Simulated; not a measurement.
**A series of single points on KBr**

System: KBr (2 atoms in the cell).
Method: DFT r2SCAN, scalar-relativistic, plane waves, PAW, no spin polarisation.

The 5 runs differ only in the geometry, by a strain of the cell at fixed fractional positions. Against run 3, the strain is εzz = η. The structure derives from an entry of the Crystallography Open Database.

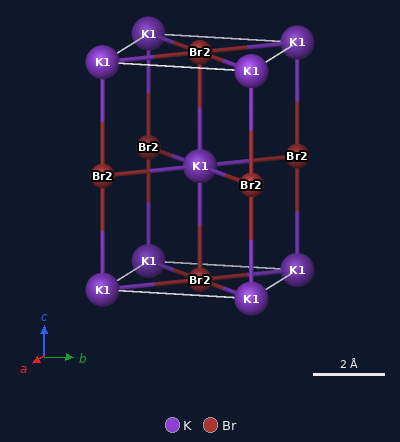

Figure 1. The structure of run 3 (ball-and-stick view of the cell 2 times as large as that of the calculation, set on its symmetry axes, seen slightly off an axis; atoms are numbered from 1 in the order of the input).

## Input of run 3
```yaml
crystal:
  lattice:
    - [0.0, 3.127875, 3.2925]
    - [3.127875, 0.0, 3.2925]
    - [3.127875, 3.127875, 0.0]
  atoms:
    - { symbol: K, position: [0.0, 0.0, 0.0] }
    - { symbol: Br, position: [0.5, 0.5, 0.5] }
basis:
  ecutwfc: 500
kpoints:
  mp_grid: { grid: [6, 6, 6] }
hamiltonian:
  xc: r2scan
scf:
  occupations: { method: gaussian, width: 0.05 }
output:
  forces: true
  stress: true
  eigenvalues: true
```

Command:
```bash
dft run input.yaml --threads 1 --pin off --max-ram 1228MiB --backend cpu --events-out ev --progress --plain --runs-dir out
```

Run 4 differs from it as follows:
```diff
-    - [0.0, 3.127875, 3.2925]
-    - [3.127875, 0.0, 3.2925]
+    - [0.0, 3.127875, 3.3748125]
+    - [3.127875, 0.0, 3.3748125]
```

## Results, with one run withheld

| run | strain parameter η (%) | free energy per atom, from the lowest run given (meV) | pressure (GPa) | gap on the mesh (eV) |
| --- | --- | --- | --- | --- |
| 1 | −5.0000 | 21.53 | 3.94 | 5.59 |
| 2 | −2.5000 | 6.72 | 3.16 | 5.48 |
| 3 | 0.0000 | 0.00 | 2.57 | 5.38 |
| 4 | 2.5000 | ? | ? | ? |
| 5 | 5.0000 | 2.30 | 1.77 | 5.18 |

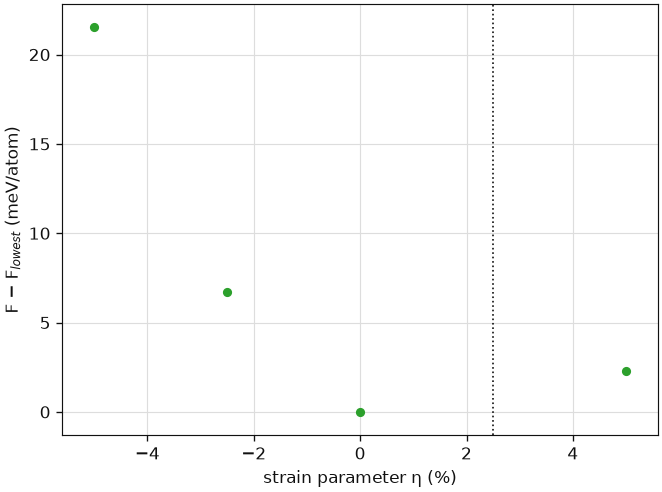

Figure 2. Free energy per atom of the runs given; the dotted line marks run 4.

Fit the runs given and predict run 4.

A quadratic polynomial in the coordinate, fitted to the 4 runs given, misses them by at most 0.62 meV per atom. With x = η + 0.6250, it reads F = 0.90945 − 2.5071 x + 0.49211 x² (meV per atom). At run 4 it gives −2.12 meV per atom, and the run itself gives −0.90. The fit has its minimum at η = 1.9223 %. The gap on the mesh goes, without turning, from 5.59 eV in run 1 to 5.18 eV in run 5; run 4 has 5.28 eV. These are gaps of this functional on this mesh, which can miss the band edges; they aren't the measured gap.

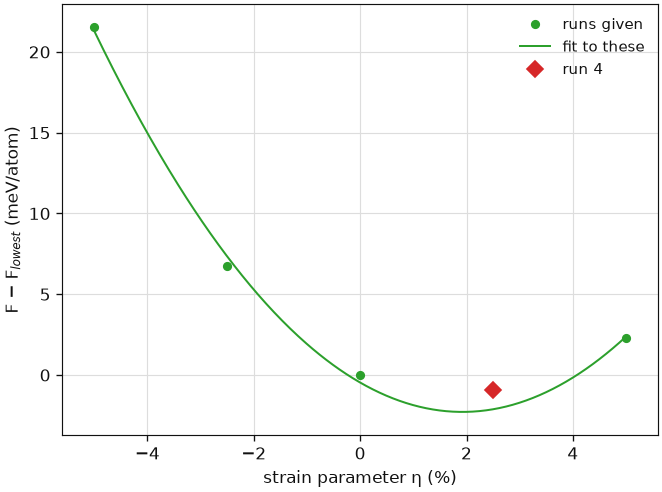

Figure 3. The fit and the withheld run.

## Output, shortened to warnings, some set-up lines, iterations and results (run 4)
```
Basis set: ecut = 500 eV, 1681 PW (Γ), exchange–correlation on 144×144×144 points (64 copies of the dense FFT grid, shifted against one another)
Symmetry: 16 space group operations
k-points: 30 of 216
Initial density: superposition of atomic densities (neutral atoms: chi_scale 0, normalization atom), corrected by the library's trained network
[...]
SCF iter   1: F=—  HF=-4339.228166 eV  |F-HF|=—  |Δ(HF+E_count)|=         —  Δρ=2.60e-3  dr2=3.43e-3  dr2_τ=2.96e-3  ethr=1.77e-3  ⟨swp⟩=6.8  Hψ=2491  notcnv=0
SCF iter   2: F=—  HF=-4339.243446 eV  |F-HF|=—  |Δ(HF+E_count)|=   1.53e-2  Δρ=1.10e-3  dr2=2.83e-4  dr2_τ=6.20e-5  ethr=2.14e-5  ⟨swp⟩=2.0  Hψ=942  notcnv=0
SCF iter   3: F=—  HF=-4339.243539 eV  |F-HF|=—  |Δ(HF+E_count)|=   9.26e-5  Δρ=4.53e-4  dr2=4.27e-5  dr2_τ=5.18e-6  ethr=1.77e-6  ⟨swp⟩=2.3  Hψ=574  notcnv=0
SCF iter   4: F=—  HF=-4339.243569 eV  |F-HF|=—  |Δ(HF+E_count)|=   3.03e-5  Δρ=5.80e-5  dr2=7.30e-7  dr2_τ=5.43e-7  ethr=2.67e-7  ⟨swp⟩=2.0  Hψ=598  notcnv=0
SCF iter   5: F=-4339.243570 eV  HF=-4339.243570 eV  |F-HF|=1.80e-8  |Δ(HF+E_count)|=   1.12e-6  Δρ=5.80e-6  dr2=9.30e-9  dr2_τ=2.68e-9  ethr=4.56e-9  ⟨swp⟩=2.0  Hψ=540  …
SCF iter   6: F=-4339.243570 eV  HF=-4339.243570 eV  |F-HF|=4.55e-12  |Δ(HF+E_count)|=   2.08e-8  Δρ=4.96e-7  dr2=1.36e-10  dr2_τ=3.40e-11  ethr=5.81e-11  ⟨swp⟩=2.0  Hψ=1323  …
SCF 1 converged in 6 iterations: F = -4339.243570 eV  dr2 = 1.36e-10
SCF converged after 6 iterations
Free energy (F): -4339.243570 eV
Harris-Foulkes:  -4339.243570 eV  (|F-HF|=4.55e-12)
Internal energy: -4339.243570 eV  (E = F + TS)
E sigma→0 (E₀):  -4339.243570 eV
Fermi energy:    3.937974 eV
--- Per-component energies (eV) ---
  E_band       = -134.076701
  E_kinetic    = 390.259512
  E_local      = -807.031366  (includes V_loc(G=0)·N_el)
  E_nonlocal   = 82.647254
  E_hartree    = 260.882513
  E_xc         = -386.285352
  E_vxc        = -302.923113  (∫ρ·V_xc dr)
  E_paw        = -3058.043967  (= ΣΔE_a)
  E_vpaw       = -35.770704  (= ΣTr[D̂ρ^β])
  E_aug_tail   = -0.000002  (compensation charges beyond the density's cutoff)
  E_vtau       = 16.976452  (kinetic-family band-sum trace: ∫τ·v_τ [+ j·A + Jᵃ·Aᵃ] dr)
  E_ewald      = -821.317783
  E_core_change = -0.354379  (= ΣΔE_core)
  E_smearing   = -0.000000  (= −TS)
  E_closure    = 0.000000  (closes the sum)
  Σ components = -4339.243570   (vs F -4339.243570, Δ=0.00e0)
--- Forces (eV/Å), atoms counted from 1 ---
  atom   1  K     -0.00000000     0.00000000     0.00000000
  atom   2  Br     0.00000000    -0.00000000     0.00000000
  max |Σ_I F_I| component: 4.34e-30 eV/Å
--- Stress (GPa, compression-positive) ---
        3.313670       0.000000       0.000000
        0.000000       3.313670       0.000000
        0.000000       0.000000      -0.277517
  P = ⅓ Tr σ = 2.1166 GPa (21.166 kbar)
```

Time and hardware: 5 timed runs behind this (r2SCAN single point; inputs of 2 atoms) needed 5.4 to 9.9 s of wall time each (median 8.6 s), on one thread of Arm Neoverse N1. The hosts were shared, and the program was a development build.
